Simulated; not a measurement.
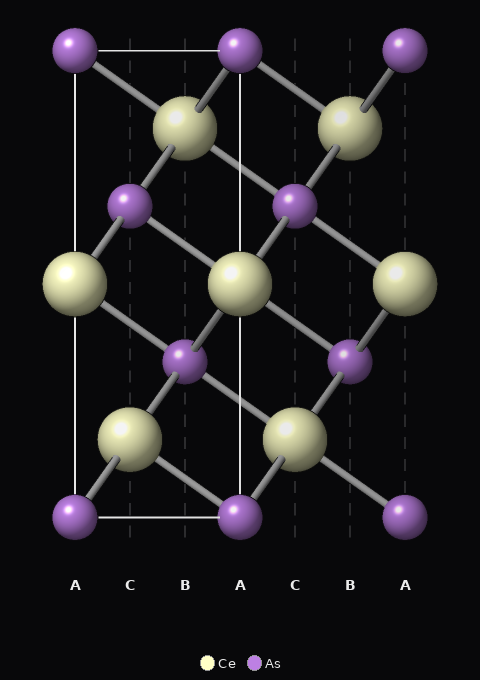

The picture looks along a close-packed row of the hexagonal mesh; [111] points upwards. The dashed lines mark the three columns A (0, 0), B (1/3, 2/3) and C (2/3, 1/3). The box is the hexagonal cell of the face-centred cubic lattice. The sequence starts with the first layer at or above the cell's origin.

CeAs. Coordinates: the input geometry of an electronic-structure calculation (not necessarily at equilibrium).

**Give the sequence of layers in one repeat, with element and column.**

As(A) – Ce(C) – As(B) – Ce(A) – As(C) – Ce(B) (six layers in 10.54 Å).

**How are the As layers alone stacked?**

As layers alone: ABC, the cubic close-packed type.

**Which positions between or in the As layers do the other atoms fill?**

Ce: three octahedral sites, counted in one hexagonal cell.

Timing: the run behind this (2 atoms in its input) took 2.2 min (wall time) on one thread (processor not recorded). The program was a development build.
